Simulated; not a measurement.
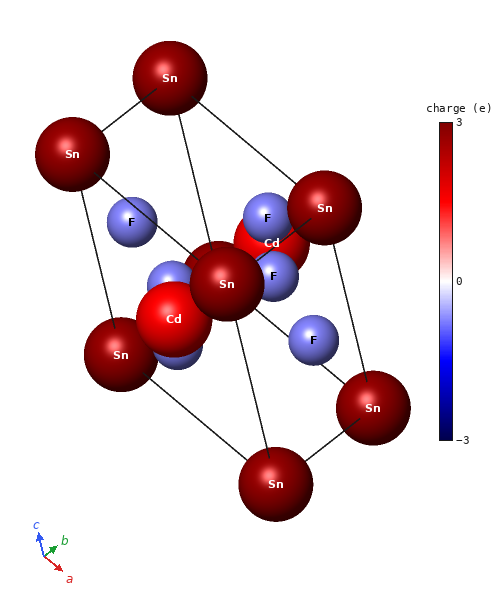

A spheres-only rendering, viewed slightly off an axis. Atoms at the boundary of the simulation cell (the box) are drawn once for each face, edge or corner they touch. The atoms of this CdSnF6 cell are coloured by their Bader charge.

Level of theory and settings: DFT, PAW plane waves, PBEsol, E_cut = 420 eV, k-grid 6×6×6, Fermi-Dirac smearing of 0.1 eV, no spin polarisation.

What charges do the elements carry?

Most positive: Sn; most negative: F. Charges: about Cd +1.5 e; Sn +2.7 e; F -0.7 e.

The structure was taken from a structure as deposited in the Crystallography Open Database, scaled to 102.3 % of the listed volume. What is shown is the relaxed result from DFT, PAW plane waves, PBEsol.

Timing: the run behind this (8 atoms in its input) took 1.7 min of wall time on 2 threads of Arm Neoverse V2, with a peak memory of 0.6 GiB. The host was shared, so the time is rough. The program was a development build.
